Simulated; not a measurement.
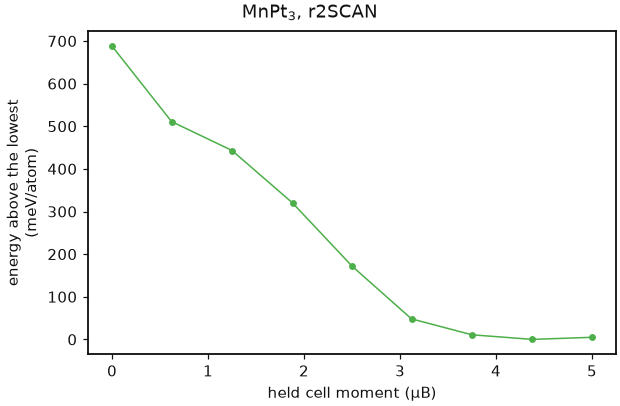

The figure shows the energy above the lowest against held cell moment for MnPt₃, space group Pm-3m (No. 221).

The given structure:
```xyz
4
Lattice="3.8970 0.0000 0.0000 0.0000 3.8970 0.0000 0.0000 0.0000 3.8970" Properties=species:S:1:pos:R:3 pbc="T T T"
Mn    0.0000    0.0000    0.0000
Pt    0.0000    1.9485    1.9485
Pt    1.9485    0.0000    1.9485
Pt    1.9485    1.9485    0.0000
```

How it was computed, with an electronic-structure code: fixed-spin-moment curve at fixed atoms: the total collinear moment of the cell is held, energies count from the lowest point of the curve, pressure is positive in compression; plane-wave DFT of a periodic cell. Level: r2SCAN, collinear spin.

| setting | value |
| --- | --- |
| cell charge | 0 e |
| exact exchange fraction | 0 |
| potentials | PAW default |
| wave cutoff | 500 eV |
| k mesh | 12x12x12 |
| k shift | none |
| occupation rule | Gaussian |
| occupation width | 0.1 eV |

From this curve and the settings, what does the calculation give for the pressure and largest site moment at the same points?

The pressure goes from −10.9 GPa at held cell moment 0.00 μB to 2.9 GPa at 5.00 μB, not monotonically, and changes sign near 1.92 μB. The largest site moment rises from 0.000 μB at held cell moment 0.00 μB to 4.064 μB at 5.00 μB.

```json
{"held cell moment (μB)": "0.00", "pressure (GPa)": "-10.9", "largest site moment (μB)": "0.000"}
{"held cell moment (μB)": "0.62", "pressure (GPa)": "-5.9", "largest site moment (μB)": "1.560"}
{"held cell moment (μB)": "1.25", "pressure (GPa)": "-3.8", "largest site moment (μB)": "2.562"}
{"held cell moment (μB)": "1.88", "pressure (GPa)": "-0.1", "largest site moment (μB)": "3.354"}
{"held cell moment (μB)": "2.50", "pressure (GPa)": "2.2", "largest site moment (μB)": "3.812"}
{"held cell moment (μB)": "3.12", "pressure (GPa)": "2.9", "largest site moment (μB)": "4.006"}
{"held cell moment (μB)": "3.75", "pressure (GPa)": "2.0", "largest site moment (μB)": "4.023"}
{"held cell moment (μB)": "4.38", "pressure (GPa)": "2.0", "largest site moment (μB)": "4.034"}
{"held cell moment (μB)": "5.00", "pressure (GPa)": "2.9", "largest site moment (μB)": "4.064"}
```

Limits of the calculation: one run started without moments; not tested for a lower state.

Run times: 9 timed runs behind this (r2SCAN single point; inputs of 4 atoms) took 15 to 50 s of wall time each (median 41 s), on one thread of Intel Xeon 6975P-C (Granite Rapids). Launch command: `dft run input.yaml --threads 1 --pin off --max-ram 2560MiB --backend cpu --events-out ev --progress --plain --runs-dir out`. The hosts were shared, so the times are rough. The program was a development build.
